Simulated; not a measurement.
System: SnO, space group P4/nmm (No. 129).

Starting cell:
```
CELL_PARAMETERS angstrom
3.81370 0.00000 0.00000
0.00000 3.81370 0.00000
0.00000 0.00000 4.88691
ATOMIC_POSITIONS crystal
Sn 0.50000 0.00000 0.76463
Sn 0.00000 0.50000 0.23537
O 0.00000 0.00000 0.00000
O 0.50000 0.50000 0.00000
```

Computed with an electronic-structure code: all-electron LAPW DFT, no spin polarisation; energies at scaled volumes of the given cell, shape and fractions fixed, counted from the fit's minimum, third-order Birch-Murnaghan fit. Level: PBE.

| setting | value |
| --- | --- |
| k mesh | 7×7×6 |
| occupations | Fermi–Dirac |
| smearing width | 0.05 eV |
| potentials | all electron LAPW, scalar relativistic |
| program settings | basis error eV/atom 0.001 |

Predict the energy and pressure against volume. The volume takes the values 16.70, 17.06, 17.41, 17.77, 18.12, 18.48, 18.84 Å³/atom.

A third-order Birch–Murnaghan fit gives V0 = 18.47 Å³/atom, B0 = 84.5 GPa and B′ = 4.3. The energy is 53.41 meV/atom at volume 16.70 Å³/atom and 1.82 meV/atom at 18.84 Å³/atom; the lowest computed point is at volume 18.48 Å³/atom (0.00 meV/atom), and no other minimum shows. The pressure falls from 10.58 GPa at volume 16.70 Å³/atom to −1.57 GPa at 18.84 Å³/atom, and changes sign near 18.47 Å³/atom.

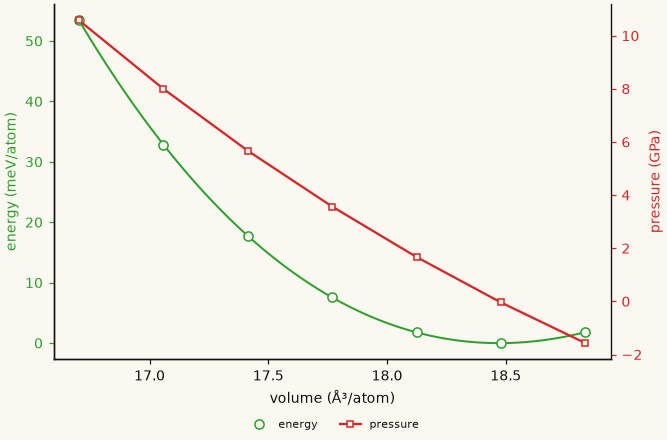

Limits of the calculation: the atomic fractions, and in a volume scan the shape, are frozen while scaling, which makes layered, chain and framework solids too stiff.

Run time: a run of the PBE equation of state behind this (4 atoms in its input) needed 2.2 min on 2 threads of Arm Neoverse V2. The host was shared, so the time is rough. The program was a development build.
